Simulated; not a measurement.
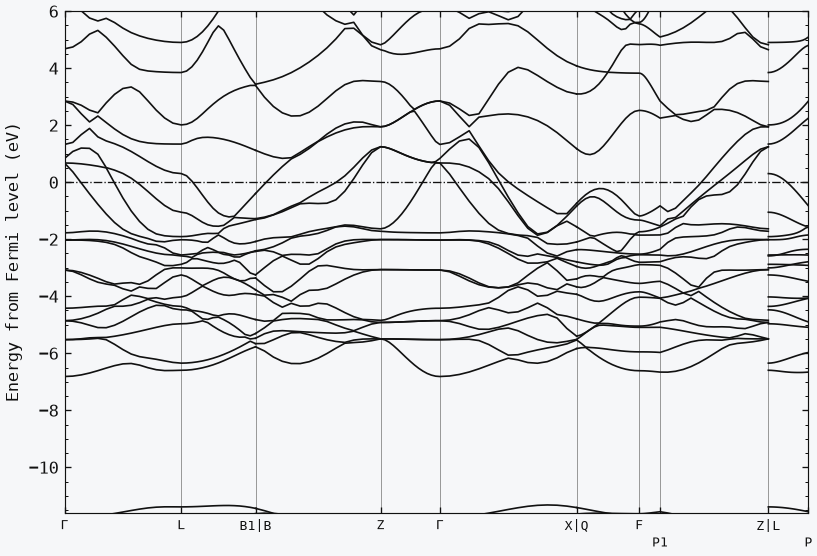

Band structure. Energies are counted from the Fermi level.

### Which of these calculations gave it?
A. Sr₂CuO₃, space group Immm, 6 atoms in the primitive cell (a = 6.86 Å, b = 6.86 Å, c = 6.86 Å, α = 150.59°, β = 146.88°, γ = 44.87°); PBEsol+SOC
B. PtTe, space group R-3m (No. 166), 4 atoms in the primitive cell (a = 3.963 Å, c = 19.983 Å (hexagonal axes)); RPBE
C. cubic perovskite-type BaPbO₃, space group Pm-3m (No. 221), 5 atoms in the cell (cubic a = 4.362 Å); PBEsol+SOC

B. A metal: 4 bands cross the Fermi level along this path. Bands cross the Fermi level on Γ–L, L–B1, B–Z, Z–Γ, Γ–X, P1–Z and L–P, and not on Q–F and F–P1. At L the nearest levels lie 1.05 eV below and 0.30 eV above the Fermi level. A rhombohedral lattice: the path Γ–L–B1|B–Z–Γ–X|Q–F–P1–Z|L–P runs through the special points of its Brillouin zone.

RPBE, built-in PAW, no spin polarisation, no spin-orbit coupling, 8×8×8 k mesh, 420 eV cutoff, Fermi-Dirac smearing of 0.05 eV.

Spin-orbit coupling is left out, which matters for Pt and Te. The PAW data sets were made with another functional. The cell is at 7 GPa in this functional. In reduced coordinates of the cell that was run, L is (0.5, 0, 0), B1 is (0.5, 0.186, −0.186), B is (0.814, 0.5, 0.186), Z is (0.5, 0.5, 0.5), X is (0.343, 0, −0.343), Q is (0.657, 0.343, 0), F is (0.5, 0.5, 0), P1 is (0.657, 0.657, 0.186) and P is (0.814, 0.343, 0.343).

Wall-clock times: RPBE band structure (4 atoms), 11 s; PBEsol band structure with spin-orbit coupling (2 runs, 5 to 6 atoms), 45 s to 2.7 min each. They ran on 2 threads of AMD EPYC 7R43 (Zen 3) or Intel Xeon Platinum 8259CL (Skylake/Cascade Lake). This isn't a like-for-like benchmark. The hosts were shared with other jobs. The program was a development build.
